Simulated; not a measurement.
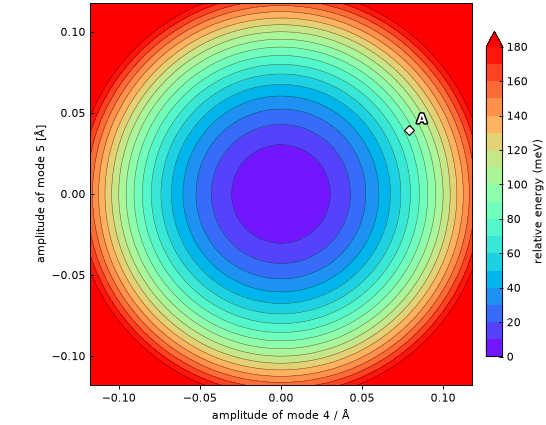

SnO2 (R-3m, No. 166; 3 atoms in the cell). The energy is mapped over two normal modes frozen in (zone-centre modes of the 3-atom cell of this scan). The first coordinate is: amplitude of mode 4 (381 cm⁻¹), largest displacement; the second: amplitude of mode 5 (381 cm⁻¹), largest displacement. Nothing is relaxed (the cell and all other modes fixed). Grid: 7 × 7 points; 16 points were computed and 33 follow by symmetry. Points are written as (first, second). Energies are in meV per cell, from the lowest grid point. These are results of DFT PBE, scalar-relativistic, plane waves, PAW, not measurements. Settings: cutoff 520 eV, k-mesh 12×12×12, gaussian smearing 0.05 eV, no spin polarisation.

In the figure: filled contours, one colour for all values above the top of the scale, the point A. Between grid points the surface is interpolated.

Q: Is A at rest? If not, where is it pushed?

A: A, at (0.079 Å, 0.039 Å), is not a stationary point. The computed force is 1800 meV for each Å towards smaller values of the first coordinate and 880 meV for each Å towards smaller values of the second coordinate.

PAW datasets: the set soft_1.

The run behind this (3 atoms in its input) took 20 min on one thread of Arm Neoverse V1. Command: `dft run input.yaml --threads 1 --pin off --max-ram 2048MiB --backend cpu --events-out ev --progress --plain --runs-dir out`. The host was shared with other jobs. The program was a development build.
